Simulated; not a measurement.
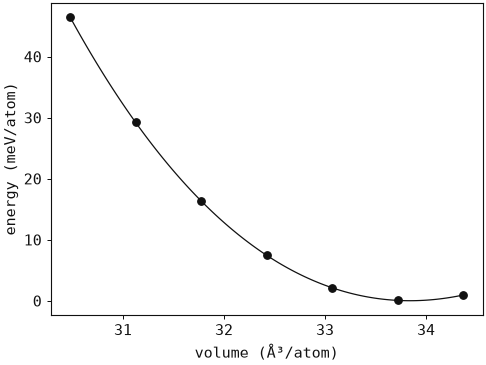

The plot gives the computed energy against volume for MgTe, space group P6_3mc (No. 186).

Starting cell:
```xyz
4
Lattice="4.5200 0.0000 0.0000 -2.2600 3.9144 0.0000 0.0000 0.0000 7.3300" Properties=species:S:1:pos:R:3 pbc="T T T"
Te    2.2600    1.3048    6.4870
Te    0.0000    2.6096    2.8220
Mg    2.2600    1.3048    3.6650
Mg    0.0000    2.6096    0.0000
```

Calculation: plane-wave DFT, no spin polarisation; energies at scaled volumes of the given cell, shape and fractions fixed, counted from the fit's minimum, third-order Birch-Murnaghan fit. Level: r2SCAN.

k mesh 7×7×4; occupations Fermi–Dirac; smearing width 0.05 eV; potentials built-in PAW; wave cutoff 500 eV; density cutoff 2000 eV.

From this curve and the settings, what does the calculation give for the pressure at the same points?

The pressure falls from 4.84 GPa at volume 30.48 Å³/atom to −0.56 GPa at 34.37 Å³/atom, and changes sign near 33.84 Å³/atom.

```json
{"volume (Å³/atom)": "30.48", "pressure (GPa)": "4.84"}
{"volume (Å³/atom)": "31.13", "pressure (GPa)": "3.70"}
{"volume (Å³/atom)": "31.77", "pressure (GPa)": "2.67"}
{"volume (Å³/atom)": "32.42", "pressure (GPa)": "1.74"}
{"volume (Å³/atom)": "33.07", "pressure (GPa)": "0.90"}
{"volume (Å³/atom)": "33.72", "pressure (GPa)": "0.13"}
{"volume (Å³/atom)": "34.37", "pressure (GPa)": "-0.56"}
```

Note: the atomic fractions, and in a volume scan the shape, are frozen while scaling, which makes layered, chain and framework solids too stiff.

A run of the r2SCAN equation of state behind this (4 atoms in its input) took 1.9 min of wall time on one thread of Intel Xeon at 2.3 GHz. The host was shared, and the program was a development build.
